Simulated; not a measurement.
A series of calculations on SiC and related structures

**1. Relaxation**

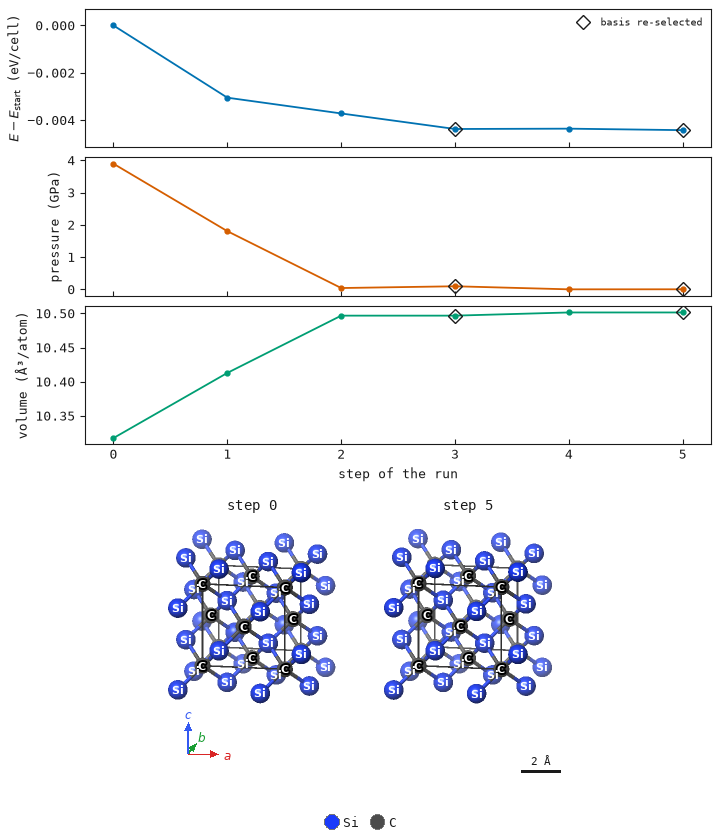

First and last geometry of a relaxation of solid SiC (set up in F-43m), with the history of the run. Style: ball-and-stick. Shown: the conventional cell (4 times the calculation's cell), slightly off an axis. Lengths and directions refer to the drawn axes.

Level of theory: DFT PBE, scalar-relativistic, plane waves, PAW. (plane-wave cutoff 420 eV; k-point mesh 10 × 10 × 10; occupations gaussian; smearing width 0.02 eV; no spin polarisation; cell and atoms relaxed; force threshold 0.005 eV/Å; at most 80 steps)

**What do the curves and the structures tell?**

It converged. The atoms keep their places relative to the cell (all moves are under 0.005 Å). Cell: a = b = c 4.354 → 4.380 Å (+0.6 %). Volume +1.8 %. Among the contacts that change: C–Si 1.885 → 1.896 Å. The space group stays F-43m (No. 216). After 3 accepted moves (5 points after the start) the energy has fallen by 4.4 meV per cell of the calculation. All forces vanish by symmetry, so only the cell relaxes. Pressure: 3.90 GPa at the start and 0.00 GPa at the end. At 2 points the geometry stayed and the basis and grid were re-selected for the new cell (energy shift of 0.7 meV per cell of the calculation at most each time). The run took 1.7 s on 4 threads of Intel(R) Xeon(R) 6975P-C (Granite Rapids), on a shared host, peak memory 0.33 GiB.

```tsv
step	E − E(0), meV/atom	pressure, GPa	volume, Å³/atom	note
0	0.00	3.90	10.317	
1	-1.52	1.81	10.413	
2	-1.86	0.04	10.497	
3	-2.18	0.10	10.497	same geometry, new basis
4	-2.18	0.00	10.501	
5	-2.21	0.00	10.501	same geometry, new basis
```

**2. Relaxation**

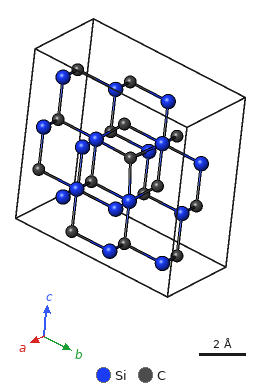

Starting structure of a defect cell of composition Si16C17. The picture is a ball-and-stick view of the cell of the calculation (origin shifted), seen slightly off an axis.

Case: C interstitial, charge +0, atoms relaxed.

Method: DFT PBE, scalar-relativistic, plane waves, PAW.

The input:
```yaml
crystal:
  lattice:
    - [4.3797259441, 4.3797259441, 4.3797259441]
    - [-4.3797259441, 4.3797259441, -4.3797259441]
    - [-4.3797259441, -4.3797259441, 4.3797259441]
  atoms:
    - { symbol: Si, position: [0.25, 0.0, 0.0] }
    - { symbol: Si, position: [0.25, 0.75, 0.25] }
    - { symbol: Si, position: [0.5, 0.75, 0.0] }
    - { symbol: Si, position: [0.25, 0.5, 0.5] }
    - { symbol: Si, position: [0.5, 0.5, 0.25] }
    - { symbol: Si, position: [0.75, 0.5, 0.0] }
    - { symbol: Si, position: [0.25, 0.25, 0.75] }
    - { symbol: Si, position: [0.5, 0.25, 0.5] }
    - { symbol: Si, position: [0.75, 0.25, 0.25] }
    - { symbol: Si, position: [0.0, 0.25, 0.0] }
    - { symbol: Si, position: [0.5, 0.0, 0.75] }
    - { symbol: Si, position: [0.75, 0.0, 0.5] }
    - { symbol: Si, position: [0.0, 0.0, 0.25] }
    - { symbol: Si, position: [0.75, 0.75, 0.75] }
    - { symbol: Si, position: [0.0, 0.75, 0.5] }
    - { symbol: Si, position: [0.0, 0.5, 0.75] }
    - { symbol: C, position: [0.5, 0.25, 0.25] }
    - { symbol: C, position: [0.5, 0.0, 0.5] }
    - { symbol: C, position: [0.75, 0.0, 0.25] }
    - { symbol: C, position: [0.5, 0.75, 0.75] }
    - { symbol: C, position: [0.75, 0.75, 0.5] }
    - { symbol: C, position: [0.0, 0.75, 0.25] }
    - { symbol: C, position: [0.5, 0.5, 0.0] }
    - { symbol: C, position: [0.75, 0.5, 0.75] }
    - { symbol: C, position: [0.0, 0.5, 0.5] }
    - { symbol: C, position: [0.25, 0.5, 0.25] }
    - { symbol: C, position: [0.75, 0.25, 0.0] }
    - { symbol: C, position: [0.0, 0.25, 0.75] }
    - { symbol: C, position: [0.25, 0.25, 0.5] }
    - { symbol: C, position: [0.0, 0.0, 0.0] }
    - { symbol: C, position: [0.25, 0.0, 0.75] }
    - { symbol: C, position: [0.25, 0.75, 0.0] }
    - { symbol: C, position: [0.4716759314, -0.0331584394, -0.0144857876] }
basis:
  ecutwfc: 420
  xc_grid: 2
kpoints:
  mp_grid: { grid: [2, 2, 2], shift: [0.5, 0.5, 0.5] }
hamiltonian:
  xc: pbe
scf:
  occupations: { method: gaussian, width: 0.02 }
output:
  forces: true
  stress: false
  eigenvalues: true
  write_density: true
  write_potential: true
  elf: true
  volumetric_format: npy
relax:
  adjacent_minimum: "off"
  f_tol: 0.02
  max_steps: 60
```

Run as
```bash
dft run input.yaml --threads 4 --pin off --max-ram 10240MiB --backend cpu --events-out ev --progress --plain --runs-dir out
```

Q: Where does the relaxation end?

A: The largest move is that of C33, 1.08 Å roughly along [−2 −3 0]. Largest moves by element: C 1.08 Å, Si 0.48 Å. The cell stays as it was. Near-neighbour distances that change, for instance: Si3–C32 1.896 → 2.846 Å, Si11–C33 1.955 → 2.834 Å, Si9–C33 2.092 → 2.834 Å, C32–C33 1.986 → 1.369 Å. New near contacts form: C32–C33 (1.99 → 1.37 Å). Near contacts open: Si11–C33 (1.95 → 2.83 Å), Si3–C32 (1.90 → 2.85 Å), Si9–C33 (2.09 → 2.83 Å). Among the angles between lasting bonds that change: C23–Si3–C33 174.3° → 116.3°, Si1–C33–Si3 120.0° → 156.9°, C30–Si1–C33 173.5° → 136.6°. Over 11 accepted moves (13 points after the start) the energy falls by 3.687 eV per cell of the calculation. The largest force component goes from 2.8 to 0.0081 eV/Å. The line search rejected the trial steps at points 8, 11 of the run, counted from 0. The run took 25 s on 4 threads of AMD EPYC 9R45 96-Core Processor (Zen 5), on a shared host, peak memory 1 GiB.

The end point in the same view:

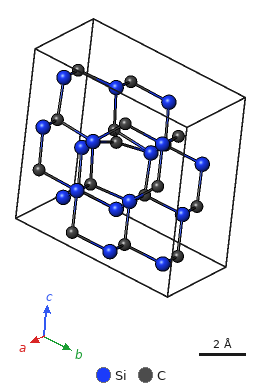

Limits of the set-up: the periodic images lie only 7.6 Å apart, so the values are limited by the cell's size.

**3. Path**

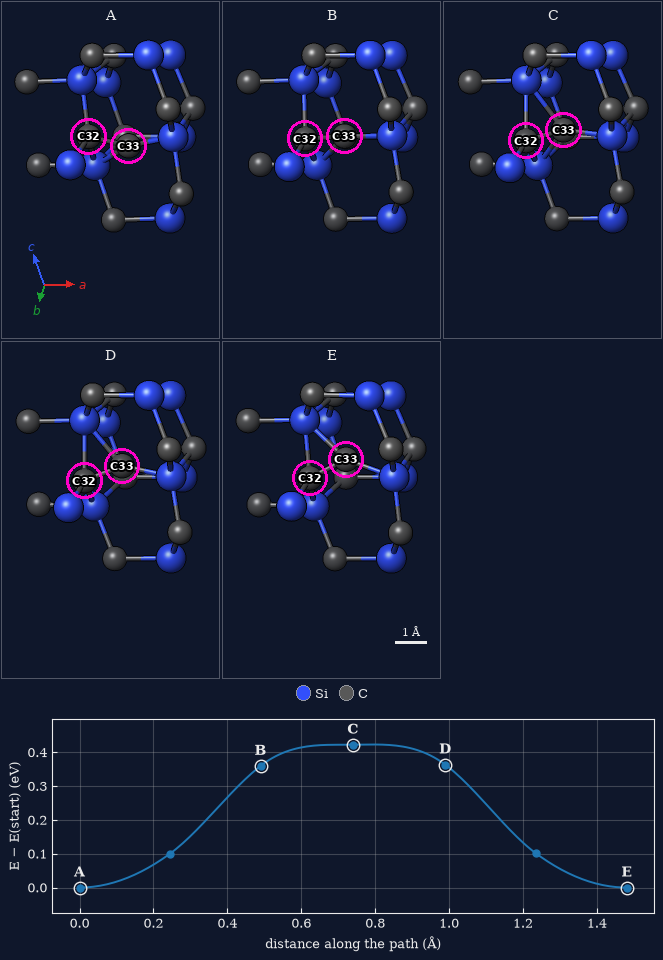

NEB run on a defect cell of composition Si₁₆C₁₇ (33 atoms in the cell). Images are numbered from 0 (start) to 6 (end). Frames A to E are images 0, 2, 3, 4, 6. Style: ball-and-stick. Shown: the atoms within 3.5 Å of the middle of the path, from a free direction. The atoms that move most are ringed. Bonds to atoms that aren't drawn are left out.

Level of theory: DFT PBE, scalar-relativistic, plane waves, PAW. Settings: plane-wave cutoff 420 eV; k-point mesh 2 × 2 × 2; Gaussian smearing 0.02 eV; 5 movable images; climbing image.

### Read off the barrier and say what moves.

A C atom travels furthest, 1.01 Å from end to end, along [0 −1 1], on a path that bends up to 0.28 Å away from the straight line. At the highest image its nearest neighbour (C) is 1.33 Å away, against 1.37 Å at the start, and the surrounding atoms stand up to 0.25 Å off the mean of their end positions. The two ends have the same energy, and the highest point, image 3, lies 0.42 eV above the start. The band converged in 17 iterations. The largest component of the band force went from 3 to 0.05 eV/Å. The climbing image converged on the top of the path. Its curvatures weren't checked.

Limits of the set-up: the k-point mesh may be coarse for a cell with partly filled bands; the periodic images lie only 7.6 Å apart, so the values are limited by the cell's size.
